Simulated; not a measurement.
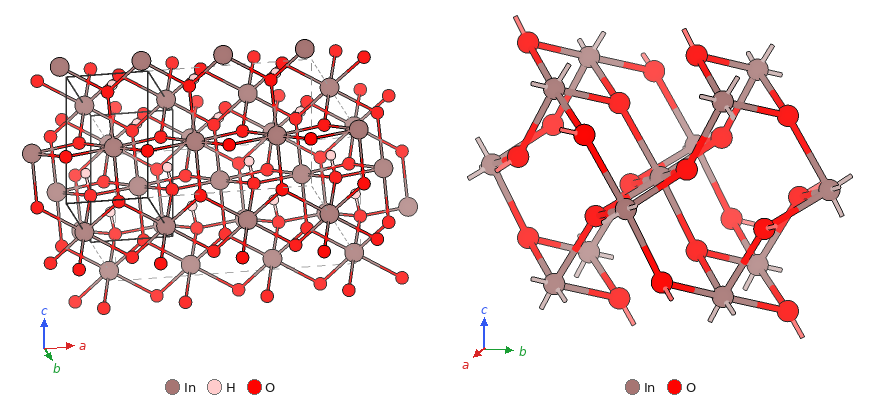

Left: the structure. Right: its underlying net. Nodes are coloured by element. Short stubs are edges that leave the cut-out.

System InHO₂ (space group Pmn2_1, No. 31); source of the atomic positions: a calculation's input that goes back to an entry of the Crystallography Open Database (an earlier step may have relaxed or displaced it).

Bonds are taken as H–O below 1.2 Å and In–O below 2.5 Å. The graph is simplified in the usual way: terminal and isolated atoms are pruned, two-connected atoms become edges.

The result is a binodal (3,6)-connected, three-periodic net: O is a 3-connected node; In is a 6-connected node, in the ratio 2:1. H drops out. It is the rtl net, known from rutile. It is a single net, without interpenetration.

```json
{"node": "O", "links": "3", "point symbol": "4.6^2", "coordination sequence": "3 14 19 62"}
{"node": "In", "links": "6", "point symbol": "4^2.6^10.8^3", "coordination sequence": "6 10 38 34"}
```

The PBE single point behind this (16 atoms in its input) needed 2.3 s of wall time on 4 threads (processor not recorded). Launch command: `dft run input.yaml --threads 4 --pin off --max-ram 5120MiB --backend cpu --events-out ev --progress --plain --runs-dir out`. The program was a development build.
